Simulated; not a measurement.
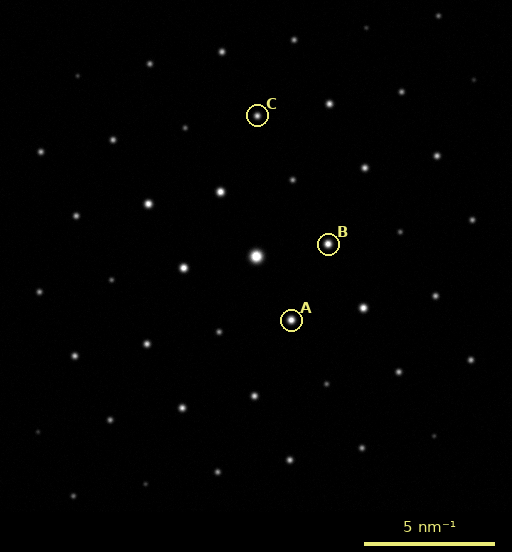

Computed electron diffraction pattern, 120 kV, single scattering only, B = 1 Å². The zone axis points towards the electron source and the pattern is seen from the source side.

GaSb, space group F-43m (No. 216), a = 6.112 Å. Structure: a calculation's input that goes back to an entry of the Crystallography Open Database (an earlier step may have relaxed or displaced it).

```cif
data_structure
_symmetry_space_group_name_H-M 'F-43m'
_symmetry_Int_Tables_number 216
_cell_length_a 6.1115
_cell_length_b 6.1115
_cell_length_c 6.1115
_cell_angle_alpha 90.000
_cell_angle_beta 90.000
_cell_angle_gamma 90.000
_cell_volume 228.27
loop_
_atom_site_label
_atom_site_type_symbol
_atom_site_symmetry_multiplicity
_atom_site_Wyckoff_symbol
_atom_site_fract_x
_atom_site_fract_y
_atom_site_fract_z
_atom_site_occupancy
Ga1 Ga 4 a 0.00000 0.00000 0.00000 1
Sb1 Sb 4 c 0.25000 0.75000 0.75000 1
```

Spot A is indexed -1 1 -1 and spot B -1 1 1.

Index the other marked spot.

Answer. C = −2A + B = 1 -1 3 (d = 1.843 Å).

Give [uvw].

Answer. The cross product of A and B is parallel to [110]; every spot obeys hu + kv + lw = 0.

What are the spacings of A and B and the angle between them?

Answer. d(A) = 3.528 Å, d(B) = 3.528 Å, and the angle is 70.5°.

Run time: the PBEsol single point behind this (2 atoms in its input) needed 6.8 s of wall time on 4 threads (processor not recorded). The program was a development build.
